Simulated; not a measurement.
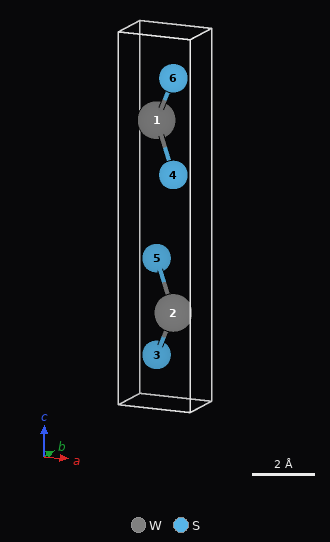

Fig. 1: The structure as given in the input (ball-and-stick view of the cell of the calculation, seen slightly off an axis; atoms are numbered from 1 in the order of the input). Near neighbours in the crystal (not all of them lie inside the picture): W has 6 S at 2.41 Å; S has 3 W at 2.41 Å.

**WS2: geometry relaxation**

WS2 (6 atoms in the cell), computed with DFT PBE+D3(BJ), scalar-relativistic, plane waves, PAW, no spin polarisation.

The structure derives from a Materials Project entry. Figures and captions count atoms from 1; the log counts them from 0 in places.

What the program printed:
```
Engine: dft, x86_64-unknown-linux-gnu
Pseudopotentials: kind: paw
Pseudopotential: W, paw, valence charge 14, recommended cutoff 420 eV (normal), W.paw
Pseudopotential: S, paw, valence charge 6, recommended cutoff 420 eV (normal), S.paw
Functional definition: PBE
  parameter kappa = 0.804
  parameter beta = 0.06672455060314922
  exchange = pbe_x(kappa = kappa, mu = beta*pi^2/3)
  correlation = pbe_c(beta = beta)
Crystal: 6 atoms, lattice volume = 104.639 Å³
Basis set: ecut = 420 eV, 2033 PW (Γ), exchange–correlation on 48×48×180 points (8 copies of the dense FFT grid, shifted against one another)
Bands: 32, of which v1, the nominal top of the filled ones, is band 26 counted from 1 (25 counted from 0)
Symmetry: 12 space group operations
Space group: P-3m1 (ITA 164), of the structure as read, at distance tolerance 4.7e-5 Å
k-points: 69 of 576
Non-local potential: W, projectors of the file, l = 0: 3, l = 1: 2, l = 2: 2, l = 3: 1
Non-local potential: S, projectors of the file, l = 0: 2, l = 1: 2, l = 2: 2
PAW form: soft (Blöchl's): semilocal exchange-correlation on the pseudo side does not see the compensation charge
PAW one-centre angular grid: W, 590 points (default); XC on 64 Gauss nodes
PAW one-centre angular grid: S, 110 points (default); XC on 64 Gauss nodes
Initial density: superposition of atomic densities (neutral atoms: chi_scale 0, normalization atom), corrected by the library's trained network
Initial wavefunctions: pseudopotential atomic-orbital guess
Functional: x = pbe(κ = 0.804, μ = 0.2195149727645171), c = pbe(β = 0.06672455060314922)
SCF iter   1: F=—  HF=-24385.309968 eV  |F-HF|=—  |Δ(HF+E_count)|=         —  Δρ=5.14e-3  dr2=1.04e-2  ethr=1.77e-3  ⟨swp⟩=6.7  Hψ=10512  notcnv=0
preconditioner: auto → Resta (q_TF=auto, 2.428 Å⁻¹)  ε∞=7.6  [insulator: Δε(μ)=0.891 eV  Ē_g=8.454 eV  σ=0.020 eV  W_gap=1.00  n_scr=26 (ndim 8)  ℏωp=21.8 eV  f_vac=0.012  D(μ)=0.00/eV (n_scr^D=0)  ε∞_Penn≈7.6]
SCF iter   2: F=—  HF=-24385.315504 eV  |F-HF|=—  |Δ(HF+E_count)|=   5.54e-3  Δρ=2.85e-3  dr2=2.47e-3  ethr=2.00e-5  ⟨swp⟩=2.0  Hψ=3818  notcnv=0  defer=99
SCF iter   3: F=—  HF=-24385.319874 eV  |F-HF|=—  |Δ(HF+E_count)|=   4.37e-3  Δρ=7.76e-4  dr2=3.86e-4  ethr=4.74e-6  ⟨swp⟩=2.0  Hψ=3393  notcnv=0  defer=99
SCF iter   4: F=—  HF=-24385.320116 eV  |F-HF|=—  |Δ(HF+E_count)|=   2.41e-4  Δρ=9.68e-5  dr2=1.86e-5  ethr=7.43e-7  ⟨swp⟩=2.0  Hψ=3107  notcnv=0  defer=99
SCF iter   5: F=—  HF=-24385.320183 eV  |F-HF|=—  |Δ(HF+E_count)|=   6.76e-5  Δρ=3.32e-5  dr2=1.31e-6  ethr=3.58e-8  ⟨swp⟩=2.0  Hψ=3085  notcnv=0  defer=99
SCF iter   6: F=—  HF=-24385.320184 eV  |F-HF|=—  |Δ(HF+E_count)|=   7.61e-7  Δρ=9.22e-6  dr2=1.02e-7  ethr=2.52e-9  ⟨swp⟩=2.0  Hψ=3252  notcnv=0  defer=99
SCF iter   7: F=-24385.320184 eV  HF=-24385.320184 eV  |F-HF|=2.98e-9  |Δ(HF+E_count)|=   8.43e-8  Δρ=1.52e-6  dr2=2.74e-9  ethr=1.92e-10  ⟨swp⟩=13.0  Hψ=15669  notcnv=0
SCF 1 converged in 7 iterations: F = -24385.320184 eV  dr2 = 2.74e-9
  greatest PAW one-centre occupation: 1.000 electrons in one spin orbital (limit 2), on the W atom at site 1 (counted from 0), in its partial waves of l = 0
relax step   1: F+E_penalty+E_count = -24385.32018410 eV  Δ(F+E_penalty+E_count) = +0.000e0 eV  max|allowed force component| = 2.067e-3 eV/Å  Δτ_max = 0.0000 Å  P = -0.011 GPa  Ω = 104.639 Å³  (7 SCF iters, dr2 threshold 1.00e-7 eV, accepted)
Initial density: handed on by an earlier stage of this run
Initial wavefunctions: pseudopotential atomic-orbital guess (no wavefunctions were taken with the density)
iter 1 solved again at ethr=1.92e-7 eV; its pass at ethr=3.10e-3 eV (dr2=9.99e-5 eV) is discarded
SCF iter   1: F=—  HF=-24385.320125 eV  |F-HF|=—  |Δ(HF+E_count)|=         —  Δρ=1.65e-6  dr2=4.21e-9  ethr=1.92e-7  ⟨swp⟩=3.1  Hψ=16352  notcnv=0
eigensolver tolerance schedule: the retry pair's looser diagonalisation over-reported the residual by 23737.17 of it (diagonalisation noise at an unbounded share of the residual, at the tolerance the schedule requests for it); recorded, not acted on — ethr = c·dr2/N_el stays at c = 1.0e-1
preconditioner: auto → Resta (q_TF=auto, 2.428 Å⁻¹)  ε∞=7.6  [insulator: Δε(μ)=0.892 eV  Ē_g=8.471 eV  σ=0.020 eV  W_gap=1.00  n_scr=26 (ndim 8)  ℏωp=21.8 eV  f_vac=0.009  D(μ)=0.00/eV (n_scr^D=0)  ε∞_Penn≈7.6]
SCF iter   2: F=—  HF=-24385.320184 eV  |F-HF|=—  |Δ(HF+E_count)|=   5.91e-5  Δρ=1.28e-6  dr2=1.55e-9  ethr=8.09e-12  ⟨swp⟩=4.0  Hψ=6145  notcnv=0
SCF iter   3: F=—  HF=-24385.320184 eV  |F-HF|=—  |Δ(HF+E_count)|=   1.20e-9  Δρ=6.49e-7  dr2=5.63e-10  ethr=2.99e-12  ⟨swp⟩=2.0  Hψ=3080  notcnv=0
SCF iter   4: F=—  HF=-24385.320184 eV  |F-HF|=—  |Δ(HF+E_count)|=  9.31e-10  Δρ=3.03e-7  dr2=8.15e-11  ethr=1.08e-12  ⟨swp⟩=2.0  Hψ=3440  notcnv=0
SCF iter   5: F=-24385.320184 eV  HF=-24385.320184 eV  |F-HF|=7.28e-12  |Δ(HF+E_count)|=  1.82e-11  Δρ=2.17e-7  dr2=4.61e-11  ethr=1.00e-12  ⟨swp⟩=6.2  Hψ=10483  notcnv=0
SCF 2 converged in 5 iterations: F = -24385.320184 eV  dr2 = 4.61e-11
relax step   2: F+E_penalty+E_count = -24385.32018410 eV  Δ(F+E_penalty+E_count) = -1.161e-9 eV  max|allowed force component| = 2.063e-3 eV/Å  Δτ_max = 0.0000 Å  P = -0.011 GPa  Ω = 104.639 Å³  stress off target by 2.36e-2 GPa  SCF on the basis re-selected at this cell (its energy is not comparable with the rows above)  (5 SCF iters)
```

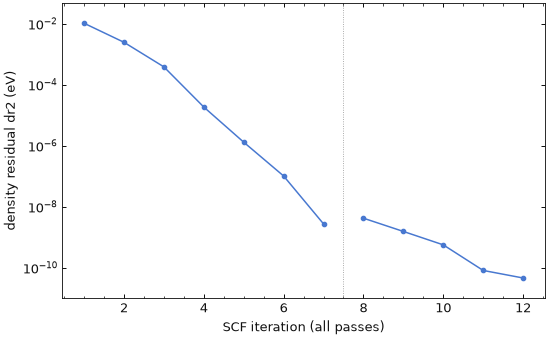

Fig. 2: Convergence of the self-consistent field: density residual dr2 against the SCF iteration. The dotted lines part the SCF passes of the relaxation: geometry steps, rejected trials and re-solves on a re-selected basis. The passes take 7 and 5 iterations.

```
basis re-selected at this cell: Δ(F+E_penalty+E_count) = -1.161e-9 eV, ΔP = -0.000 GPa vs the last step (what re-selecting the basis moved, of the pressure what is left beyond the Pulay correction that the steps carried, after the strain that the cell walked since its last selection, with what the two solves' SCF thresholds leave and, on support functions, any second-order correction that the steps lacked; it is no measure of the basis error at this ecutwfc). This SCF's stress stands 2.36e-2 GPa from its target on what of the cell is left free (relax.cell.stress_tol is 5.00e-2 GPa) and its largest allowed force component is 2.06e-3 eV/Å (relax.f_tol is 5.00e-3 eV/Å): within both
SCF converged after 5 iterations
Free energy (F): -24385.320184 eV
Harris-Foulkes:  -24385.320184 eV  (|F-HF|=7.28e-12)
Internal energy: -24385.320184 eV  (E = F + TS)
E sigma→0 (E₀):  -24385.320184 eV
Fermi energy:    12.508495 eV
--- Per-component energies (eV) ---
  E_band       = -357.641108
  E_kinetic    = 1334.626794
  E_local      = -3362.964782  (includes V_loc(G=0)·N_el)
  E_nonlocal   = 114.823421
  E_hartree    = 1328.746106
  E_xc         = -925.240345
  E_vxc        = -831.353318  (∫ρ·V_xc dr)
  E_paw        = -19526.335168  (= ΣΔE_a)
  E_vpaw       = -270.265486  (= ΣTr[D̂ρ^β])
  E_aug_tail   = -0.000123  (compensation charges beyond the density's cutoff)
  E_ewald      = -3346.365754
  E_disp       = -2.610334  (pairwise vdW)
  E_smearing   = -0.000000  (= −TS)
  E_closure    = 0.000000  (closes the sum)
  Σ components = -24385.320184   (vs F -24385.320184, Δ=0.00e0)
--- Forces (eV/Å), atoms counted from 1 ---
  atom   1  W      0.00000000     0.00000000     0.00148034
  atom   2  W      0.00000000    -0.00000000    -0.00148034
  atom   3  S      0.00000000     0.00000000    -0.00206302
  atom   4  S      0.00000000    -0.00000000     0.00064165
  atom   5  S      0.00000000     0.00000000    -0.00064165
  atom   6  S      0.00000000    -0.00000000     0.00206302
  max |Σ_I F_I| component: 6.94e-18 eV/Å
--- Stress (GPa, compression-positive) ---
       -0.004910       0.000000      -0.000000
       -0.000000      -0.004910      -0.000000
       -0.000000       0.000000      -0.023611
  P = ⅓ Tr σ = -0.0111 GPa (-0.111 kbar)
--- Band table (eV; the first three rows and the last of 69) ---
  k-point 0: bands = ["-62.5257", "-62.5257", "-26.8265", "-26.8264", "-26.6443", "-26.6443", "-26.6443", "-26.6443", "-3.6441", "-3.3617", "-2.1356", "-1.6093", "4.3006", "5.5008", "8.0741", "8.5484", "8.5484", "8.5665", "8.5665", "9.7746", "9.7746", "9.8425", "9.8425", "10.6409", "10.7669", "12.0631", "14.3132", "14.3132", "14.3262", "14.3262", "14.3329", "14.3329"]
  k-point 1: bands = ["-62.5257", "-62.5257", "-26.8265", "-26.8264", "-26.6443", "-26.6443", "-26.6443", "-26.6443", "-3.6110", "-3.4146", "-2.0496", "-1.6810", "4.4403", "5.2646", "8.3970", "8.5509", "8.5509", "8.5637", "8.5637", "9.7845", "9.7845", "9.8325", "9.8325", "9.9327", "11.3283", "11.9895", "14.3019", "14.3019", "14.3085", "14.3085", "14.3885", "14.3885"]
  k-point 2: bands = ["-62.5257", "-62.5257", "-26.8264", "-26.8264", "-26.6443", "-26.6443", "-26.6443", "-26.6443", "-3.5231", "-3.5209", "-1.8604", "-1.8571", "4.8082", "4.8140", "8.5572", "8.5572", "8.5573", "8.5573", "9.1112", "9.1173", "9.8082", "9.8082", "9.8087", "9.8087", "11.7512", "11.7566", "14.2997", "14.2997", "14.3002", "14.3002", "14.4660", "14.4660"]
  k-point 68: bands = ["-62.5041", "-62.5041", "-26.9173", "-26.9173", "-26.8817", "-26.8817", "-26.7494", "-26.7494", "-0.9582", "-0.9582", "-0.8949", "-0.8949", "5.5009", "5.5025", "5.9019", "5.9019", "6.8191", "6.8209", "7.1964", "7.1964", "8.2760", "8.2760", "8.8919", "8.8919", "11.3546", "11.3559", "13.3225", "13.3225", "14.5612", "14.5667", "15.4253", "15.4253"]
--- Relaxed structure (1 steps of the walk, 1 accepted, 1 SCFs on fresh bases) ---
  F+E_penalty+E_count = -24385.32018410 eV   max|allowed force component| = 2.063e-3 eV/Å   (the final SCF, on the basis selected at the relaxed cell)
  cell:  # Å, volume = 104.6387 Å³
    - [3.1541178230304436, 0.0, 0.0]
    - [-1.5770589115152218, 2.7315461612736347, 0.0]
    - [0.0, 0.0, 12.1452389668]
  atoms:
    - { symbol: W, position: [0.3333333333333333, 0.6666666666666666, 0.7498541533] }
    - { symbol: W, position: [0.6666666666666666, 0.3333333333333333, 0.2501458467] }
    - { symbol: S, position: [0.3333333333333333, 0.6666666666666666, 0.1204864599] }
    - { symbol: S, position: [0.6666666666666666, 0.3333333333333333, 0.6201982712] }
    - { symbol: S, position: [0.3333333333333333, 0.6666666666666666, 0.37980172880000007] }
    - { symbol: S, position: [0.6666666666666666, 0.3333333333333333, 0.8795135401] }
```

Trajectory as extended XYZ (Å, eV, eV/Å), 2 frames, from step=1 to step=2:
```
6
Lattice="3.1541 0.0000 0.0000 -1.5771 2.7315 0.0000 0.0000 0.0000 12.1452" Properties=species:S:1:pos:R:3:forces:R:3 step=1 energy=-24385.32018 pressure_GPa=-0.01
W     0.0000    1.8210    9.1072    0.0000   0.0000   0.0015
W     1.5771    0.9105    3.0381    0.0000   0.0000  -0.0015
S     0.0000    1.8210    1.4633    0.0000   0.0000  -0.0021
S     1.5771    0.9105    7.5325    0.0000   0.0000   0.0006
S     0.0000    1.8210    4.6128    0.0000   0.0000  -0.0006
S     1.5771    0.9105   10.6819    0.0000   0.0000   0.0021
6
Lattice="3.1541 0.0000 0.0000 -1.5771 2.7315 0.0000 0.0000 0.0000 12.1452" Properties=species:S:1:pos:R:3:forces:R:3 step=2 energy=-24385.32018 pressure_GPa=-0.01
W     0.0000    1.8210    9.1072    0.0000   0.0000   0.0015
W     1.5771    0.9105    3.0381    0.0000   0.0000  -0.0015
S     0.0000    1.8210    1.4633    0.0000   0.0000  -0.0021
S     1.5771    0.9105    7.5325    0.0000   0.0000   0.0006
S     0.0000    1.8210    4.6128    0.0000   0.0000  -0.0006
S     1.5771    0.9105   10.6819    0.0000   0.0000   0.0021
```

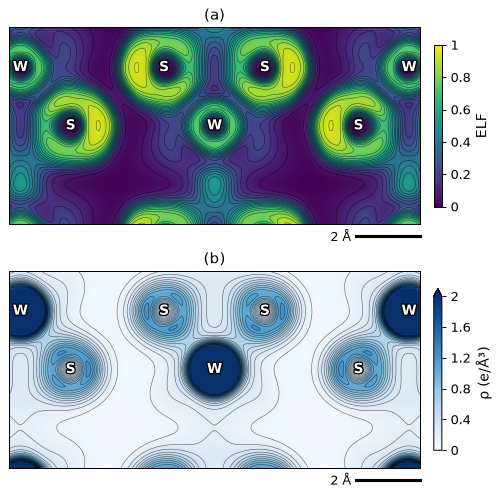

Fig. 3: (a) ELF; (b) valence electron density on the (110) plane of the conventional cell. Atoms in the plane: W and S. W–S (2.41 Å): the density is about 0.63 e/Å³ at the midpoint; the ELF is about 0.50 at the midpoint. Away from the nuclei the density in this plane falls to 0.02 e/Å³ at its lowest. The ELF has a maximum of about 0.55 in the space between the atoms. The strong features right at W lie inside the PAW spheres (semicore, d or f shells) and say nothing about bonding. In a PAW calculation such maps are meaningful between the atoms, not at the nuclei.

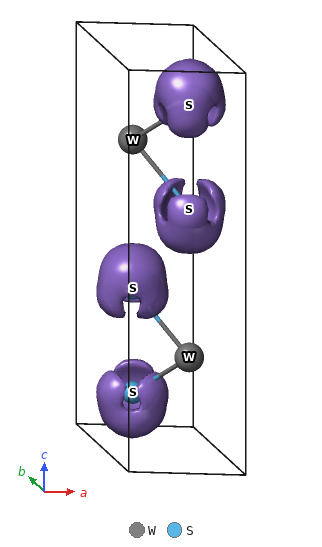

Fig. 4: Isosurface of the ELF at 0.8 (purple), seen at an oblique angle. Only the valence region is drawn (cores and ρ < 0.01 e/Å³ removed). Sticks mark near contacts. The outline is the cell set on symmetry axes. Profiles from the grid: W–S (2.41 Å): the ELF is about 0.50 at the midpoint.

The run was set up as follows.

The input:
```yaml
crystal:
  lattice:
    - [3.154117823, 0.0, 0.0]
    - [-1.5770589115, 2.7315461613, 0.0]
    - [0.0, 0.0, 12.1452389668]
  atoms:
    - { symbol: W, position: [0.3333333333, 0.6666666667, 0.7498541533] }
    - { symbol: W, position: [0.6666666667, 0.3333333333, 0.2501458467] }
    - { symbol: S, position: [0.3333333333, 0.6666666667, 0.1204864599] }
    - { symbol: S, position: [0.6666666667, 0.3333333333, 0.6201982712] }
    - { symbol: S, position: [0.3333333333, 0.6666666667, 0.3798017288] }
    - { symbol: S, position: [0.6666666667, 0.3333333333, 0.8795135401] }
basis:
  ecutwfc: 420
kpoints:
  mp_grid: { grid: [12, 12, 4] }
hamiltonian:
  xc: pbe
  dispersion: d3bj
scf:
  occupations: { method: gaussian, width: 0.02 }
output:
  forces: true
  stress: true
  eigenvalues: true
  write_density: true
  write_potential: true
  elf: true
  volumetric_format: npy
relax:
  adjacent_minimum: "off"
  f_tol: 0.005
  max_steps: 80
  cell: { stress_tol: 0.05 }
```

Command:
```bash
dft run input.yaml --threads 4 --pin off --max-ram 9216MiB --backend cpu --events-out ev --progress --plain --runs-dir out
```

Key numbers:

| quantity | value |
| --- | --- |
| outcome | converged |
| space group (tolerance 0.01 Å) | P6₃/mmc (194) |
| electrons treated | 52 |
| free energy | −24385.3202 eV |
| Fermi energy | 12.508 eV |
| gap on the k-point mesh | 0.89 eV |
| pressure | −0.01 GPa |
| final volume | 104.64 Å³ |
| largest force (length of the vector) at the end | 0.002 eV/Å |
| final cell | a = 3.154 Å, b = 3.154 Å, c = 12.145 Å, α = 90.00°, β = 90.00°, γ = 120.00° |
| hardware | 4 threads of AMD EPYC (Zen 3), 64 GiB of memory available, shared host |
| wall time | 7.7 s (CPU time 28 s) |
| peak memory | 0.57 GiB |

Notes:

Spin–orbit coupling is left out, which matters for W.
